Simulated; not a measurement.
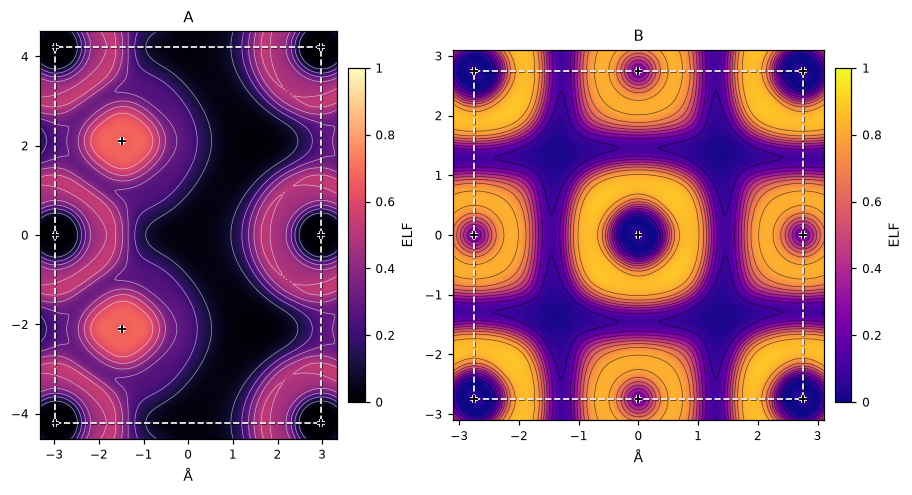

The electron localisation function of 2 systems, each on a plane through atoms (crosses mark nuclei in the plane).

Computed with an electronic-structure code, Kohn-Sham DFT of a periodic cell, HSE06, built-in PAW.

System 1: BaO, the (001) plane of the conventional cell. Space group Fm-3m.

```xyz
8
Lattice="5.5000 0.0000 0.0000 0.0000 5.5000 0.0000 0.0000 0.0000 5.5000" Properties=species:S:1:pos:R:3 pbc="T T T"
Ba    0.0000    0.0000    0.0000
Ba    2.7500    2.7500    0.0000
Ba    2.7500    0.0000    2.7500
Ba    0.0000    2.7500    2.7500
O     2.7500    0.0000    0.0000
O     0.0000    2.7500    0.0000
O     0.0000    0.0000    2.7500
O     2.7500    2.7500    2.7500
```

System 2: TePt, the (110) plane of the conventional cell. Space group F-43m; a structure from a database of computed crystals, not necessarily the ambient phase; a generated structure, not necessarily the stable one.

```
Te Pt
1.0
     5.95657    0.00000    0.00000
     0.00000    0.00000   -5.95657
     0.00000    5.95657    0.00000
Te Pt
4 4
Cartesian
  4.4674 1.4891 -4.4674
  1.4891 4.4674 -4.4674
  1.4891 1.4891 -1.4891
  4.4674 4.4674 -1.4891
  2.9783 0.0000 -2.9783
  0.0000 2.9783 -2.9783
  0.0000 0.0000 0.0000
  2.9783 2.9783 0.0000
```

Match each panel to its system.

Answer. Panel A is system 2, TePt: the plane holds Te and Pt. Te–Pt (2.58 Å): the ELF is about 0.45 at the midpoint and 0.30 at its lowest between the atoms. Panel B is system 1, BaO: the plane holds Ba and O. Ba–O (2.75 Å): the ELF is about 0.15 at the midpoint (a closed-shell, largely ionic contact).

Wall-clock times with 2 atoms in the input: HSE06 cell relaxation, 59 s; HSE06 band structure, 86 s. They ran on 2 threads of Arm Neoverse V1. Launch command: `dft run input.yaml --threads 2 --pin off --max-ram 5632MiB --backend cpu --events-out ev --progress --plain --runs-dir out`. This isn't a like-for-like benchmark. The hosts were shared with other jobs. The program was a development build.
